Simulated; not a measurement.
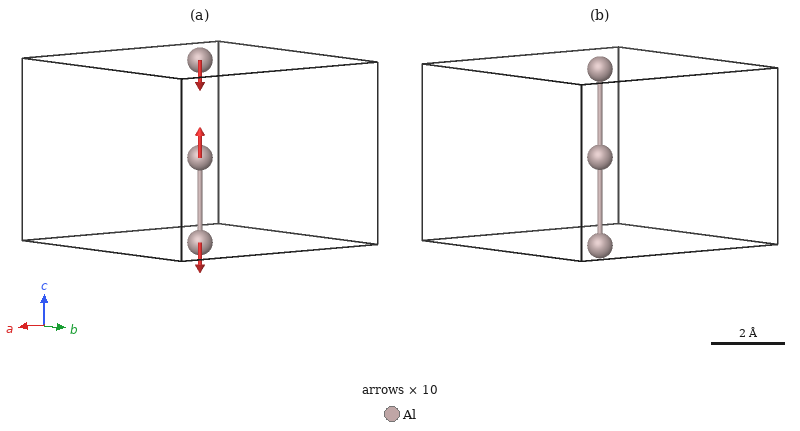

The structure of a wire of composition Al before (left) and after (right) a relaxation, at one scale. The red arrows give the displacements (the part carried along by the change of the cell is left out), 10 times their true length.

Style: ball-and-stick. Shown: the cell of the calculation, with the vacuum cut short, from a free direction.

Case: dimerised chain of atoms.

Computed with DFT r2SCAN, scalar-relativistic, plane waves, PAW. Set-up: plane-wave cutoff 500 eV; k-point mesh 1 × 1 × 13; occupations gaussian; smearing width 0.05 eV; collinear spin; cell relaxed at fixed a, b, alpha, beta, gamma; force threshold 0.01 eV/Å; at most 45 steps.

Summarise the run.

Answer. The energy falls by 0.142 eV per cell of the calculation in 3 accepted moves (4 points after the start). The largest force component goes from 1.3 to 0.0074 eV/Å. The SCF was repeated once at an unchanged geometry on a basis and grid sized afresh for the cell, which shifted the energy by 0.1 meV per cell of the calculation at most. The largest moves relative to the structure's centre, 0.087 Å, are those of Al atoms. Along the periodic axis the drawn cell goes c 5.081 → 4.921 Å (−3.2 %). Some distances before and after: Al–Al 2.718 → 2.459 Å, Al–Al 2.363 → 2.461 Å.

Limits of the set-up: the k-point mesh may be coarse for a cell with partly filled bands.

The r2SCAN cell relaxation behind this (2 atoms in its input) took 1.9 min on 2 threads of Arm Neoverse V1, with a peak memory of 1.4 GiB. Launch command: `dft run input.yaml --threads 2 --pin off --max-ram 5120MiB --backend cpu --events-out ev --progress --plain --runs-dir out`. The host was shared with other jobs. The program was a development build.
